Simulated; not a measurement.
Y

Input

```
crystal:
  lattice:
    - [3.5975166209, 0.0, 0.0314782704]
    - [-1.7987583104, 3.1155407842, -0.0157391352]
    - [0.048875401, 0.0, 5.5857601125]
  atoms:
    - { symbol: "Y", position: [0.3333333333, 0.6666666667, 0.25] }
    - { symbol: "Y", position: [0.6666666667, 0.3333333333, 0.75] }
basis:
  ecutwfc: 420
kpoints:
  mp_grid: { grid: [18, 18, 12] }
hamiltonian:
  xc: pbesol
scf:
  occupations: { method: gaussian, width: 0.15 }
output:
  forces: true
  stress: true
  eigenvalues: true
  write_density: true
  write_potential: true
  elf: true
  volumetric_format: npy
```

Launched as:

```sh
dft run input.yaml --threads 1 --pin off --max-ram 2560MiB --backend cpu --events-out ev --progress --plain --runs-dir out
```

Below, planes, directions and counts refer to the conventional cell (a = 3.60 Å, b = 6.23 Å, c = 5.59 Å, α = 90.00°, β = 91.00°, γ = 90.00°).

Space group C2/c; changed on purpose from its base cell (strain +0.0175 x Voigt [0, 0, 0, 0, 1, 0], atoms carried along).

All numbers below come from DFT PBEsol, scalar-relativistic, plane waves, PAW.

The density is the valence pseudo-density of a PAW calculation; it isn't the true density close to the nuclei.

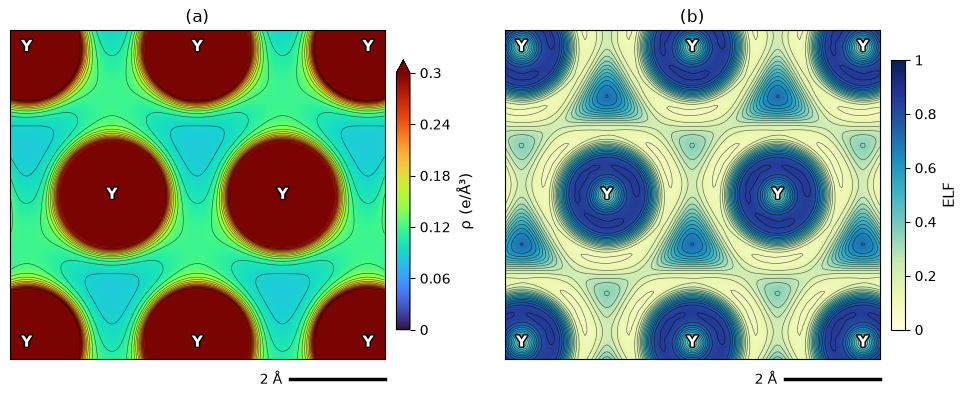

Figure 1. (a) valence electron density; (b) ELF on the (001) plane of the conventional cell.

> Read the bonding off the picture.

- Atoms in the plane: Y.
- Y–Y (3.60 Å): ρ is about 0.1 e/Å³ halfway; the ELF is about 0.25 at the midpoint; no shared electron pair shows on this line.
- Between the atoms the lowest density in this plane is 0.08 e/Å³.
- The ELF has a maximum of about 0.70 in the space between the atoms, on no atom or two-centre bond.
- The features right at Y lie inside the PAW spheres, where the map follows smoothed inner orbitals and isn't to be read closely.

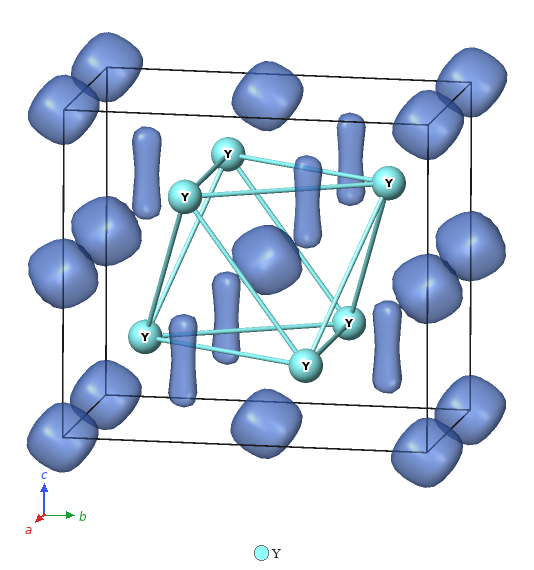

Figure 2. Isosurface of the ELF at 0.65 (blue), seen slightly off an axis. Only the valence region is drawn (cores and ρ < 0.01 e/Å³ removed). Sticks mark near contacts.

> Identify the bonds, lone pairs and shells in this picture.

At this value the surface marks out eight pockets between the atoms, centred on no nucleus (multi-centre or interstitial), counted in one cell of 4 atoms. Regions shared between cells count once. There are no localised bonds or lone pairs at this value.


Y–Y (3.46 Å): the ELF is about 0.15 at the midpoint: no shared electron pair shows on this line. Y–Y (3.51 Å): the ELF is about 0.20 at the midpoint; no localised pair shows between them.

> Metal or insulator at this level of theory?

It has no gap at the Fermi level at this level of theory.

Cost: the PBEsol single point behind this (2 atoms in its input) needed 44 s of wall time on one thread of Arm Neoverse V2, with a peak memory of 0.96 GiB. The host was shared with other jobs. The program was a development build.
